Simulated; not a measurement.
# Calculations on BaTiO3

**1. Relaxation**

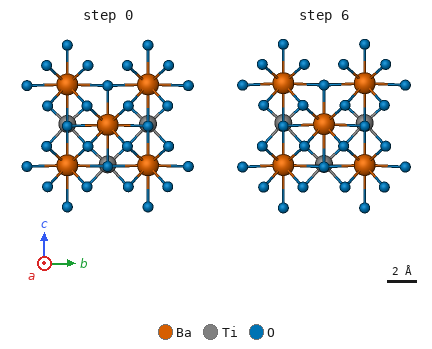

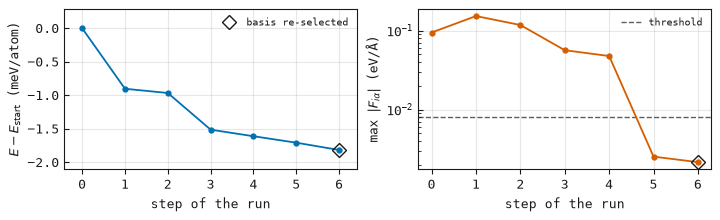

First and last geometry of a relaxation of a crystal of BaTiO3 (set up in Amm2), with the history of the run. The picture is a ball-and-stick view of the cell of the calculation, seen along the a axis.

Case: uniaxial strain along a of -4.0 %; b, c and atoms relaxed.

These are results of an electronic-structure code, DFT r2SCAN+U, scalar-relativistic, plane waves, PAW, not measurements. (plane-wave cutoff 500 eV; k-point mesh 6 × 4 × 4; occupations gaussian; smearing width 0.02 eV; U Ti 4.0 eV; no spin polarisation; cell relaxed at fixed a, angles; force threshold 0.008 eV/Å; at most 40 steps)

### Did the run converge, and what did it change?

It converged. The largest moves relative to the cell, 0.035 Å, are those of O atoms. Largest moves by element: O 0.035 Å, Ti 0.032 Å, Ba 0.018 Å. Cell: a unchanged at 3.835 Å, b 5.742 → 5.788 Å (+0.8 %), c 5.753 → 5.822 Å (+1.2 %). Volume +2.0 %. Among the contacts that change: Ba–O 2.964 → 3.052 Å, O–Ti 2.167 → 2.230 Å, Ba–Ti 3.511 → 3.553 Å, Ba–O 2.872 → 2.898 Å. Bond angles that change, for instance: Ti–O–Ti 170.9° → 166.9°, O–Ti–O 170.9° → 166.9°, Ba–O–Ba 176.5° → 174.4°. The space group stays Amm2 (No. 38). Over 5 accepted moves (6 points after the start) the energy falls by 1.8 meV per atom. Largest force component: 0.095 eV/Å at the start, 0.0021 eV/Å at the end. The pressure goes from 5.34 to 3.09 GPa. The SCF was repeated once at an unchanged geometry on a basis and grid sized afresh for the cell, which shifted the energy by 0.1 meV per atom at most.

**2. Relaxation**

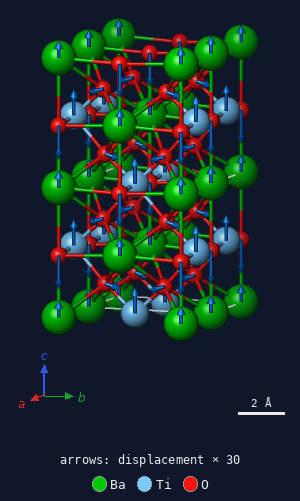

A relaxation of a crystal of BaTiO$_{3}$ (set up in Amm2). The starting structure is drawn; blue arrows show the displacements (the part carried along by the change of the cell is left out), magnified 30 times.

The picture is a ball-and-stick view of the cell of the calculation, repeated 2 × 1 × 2 with one cell outlined, seen slightly off an axis.

Case: uniaxial strain along a of -6.0 %; b, c and atoms relaxed.

These are results of DFT r2SCAN+U, scalar-relativistic, plane waves, PAW, not measurements. Settings: plane-wave cutoff 500 eV; k-point mesh 6 × 4 × 4; occupations gaussian; smearing width 0.02 eV; U Ti 4.0 eV; no spin polarisation; cell relaxed at fixed a, angles; force threshold 0.008 eV/Å; at most 40 steps.

> What happened in the run?

The largest moves relative to the cell, 0.050 Å, are those of O atoms. By element the largest moves are O 0.050 Å, Ti 0.039 Å, Ba 0.026 Å. Cell: a unchanged at 3.755 Å, b 5.770 → 5.865 Å (+1.6 %), c 5.781 → 5.921 Å (+2.4 %). Volume +4.1 %. Among the contacts that change: Ba–O 3.031 → 3.180 Å, O–Ti 2.218 → 2.314 Å, Ba–Ti 3.514 → 3.585 Å, Ba–O 2.888 → 2.941 Å. Bond angles that change, for instance: O–Ti–O 166.7° → 161.0°, Ti–O–Ti 166.7° → 161.0°, Ba–O–Ba 174.4° → 171.4°. The space group stays Amm2 (No. 38). The energy falls by 6.7 meV per atom in 6 accepted moves (7 points after the start). Largest force component: 0.15 eV/Å at the start, 0.00078 eV/Å at the end. Pressure: 9.67 GPa at the start and 4.24 GPa at the end. The SCF was repeated once at an unchanged geometry on a basis and grid sized afresh for the cell, which shifted the energy by 0.2 meV per atom at most.

**3. A change**

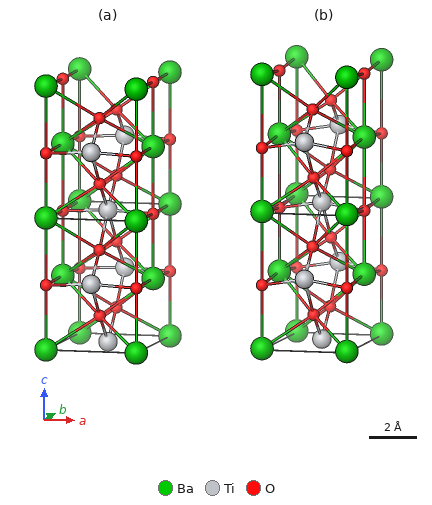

Left: solid BaTiO₃ (set up in Amm2). Right: the same structure after one change, at the same scale. A ball-and-stick model of the cell of the calculation, repeated 1 × 1 × 2 with one cell outlined, seen slightly off an axis.

Computed with DFT r2SCAN+U, scalar-relativistic, plane waves, PAW. (plane-wave cutoff 500 eV; k-point mesh 6 × 4 × 4; occupations gaussian; smearing width 0.02 eV; U Ti 4.0 eV; no spin polarisation)

### Which change leads from the left to the right?

Uniaxial strain along a, −6.0 %, is applied. The b and c axes and the atoms are relaxed.

### How do the computed properties respond?

It costs 34.6 meV per atom. The pressure goes from 0.0 to 4.2 GPa. The principal stresses (compression positive) are 12.8 GPa along a and none across it. The drawn cell changes as follows: a 3.995 → 3.755 Å (−6.0 %), b 5.685 → 5.865 Å (+3.2 %), c 5.696 → 5.921 Å (+3.9 %); the volume changes by +0.8 %. The largest moves relative to the cell, 0.11 Å, are those of O atoms. By element the largest moves are O 0.11 Å, Ti 0.10 Å, Ba 0.06 Å. Among the bonded contacts that change: Ba–O 2.903 → 3.180 Å, O–Ti 2.116 → 2.314 Å, Ba–O 2.843 → 2.941 Å, O–Ti 2.000 → 1.904 Å. The space group stays Amm2 (No. 38).

Wall-clock times with 10 atoms in the input, where recorded: r2SCAN+U single point, 29 s; r2SCAN+U cell relaxation (2 runs), 2.7 to 3 min each. They ran on one thread of Intel Xeon 6975P-C (Granite Rapids). Launch command: `dft run input.yaml --threads 1 --pin off --max-ram 2560MiB --backend cpu --events-out ev --progress --plain --runs-dir out`. Each time covers all that its run computed. The hosts were shared, so the times are rough. The program was a development build.
